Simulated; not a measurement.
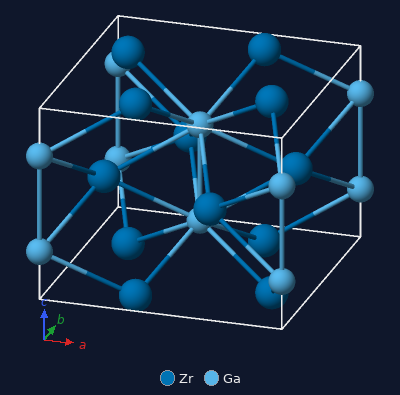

Zr2Ga, space group I4/mcm (No. 140), a = 6.717 Å, b = 6.717 Å, c = 5.447 Å, α = 90.00°, β = 90.00°, γ = 90.00°

```
site  Wyckoff       x       y       z
  Zr       8h  0.1537  0.6537  0.0000
  Ga       4a  0.0000  0.0000  0.2500
```

Origin: the geometry relaxed with the program, DFT PBE, scalar-relativistic, plane waves, PAW.

> How is the cell volume shared among the sites in a plain Voronoi partition?

```csv
site,faces above 1 % of the sphere,volume (Å³),solid angle by neighbour (%)
Zr,15,21.98,Zr 60 Ga 40
Ga,10,17.48,Zr 80 Ga 20
```

Weighted by multiplicity the volumes add up to the cell volume, 245.7 Å³.

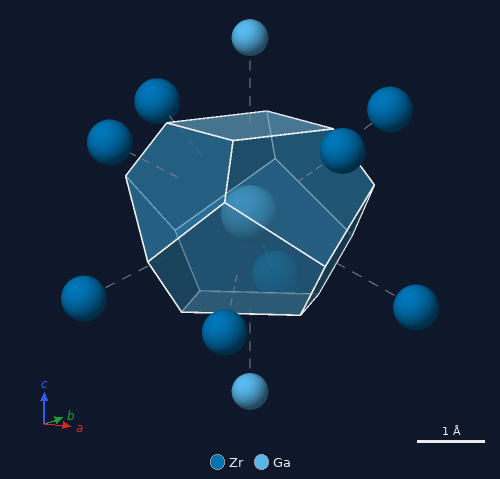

The computed Voronoi cell of Ga, with the neighbours that bound it.

Run time: a run of the PBE cell relaxation behind this (6 atoms in its input) took 83 s of wall time on one thread of Intel Xeon Platinum 8488C (Sapphire Rapids). The host was shared, and the program was a development build.
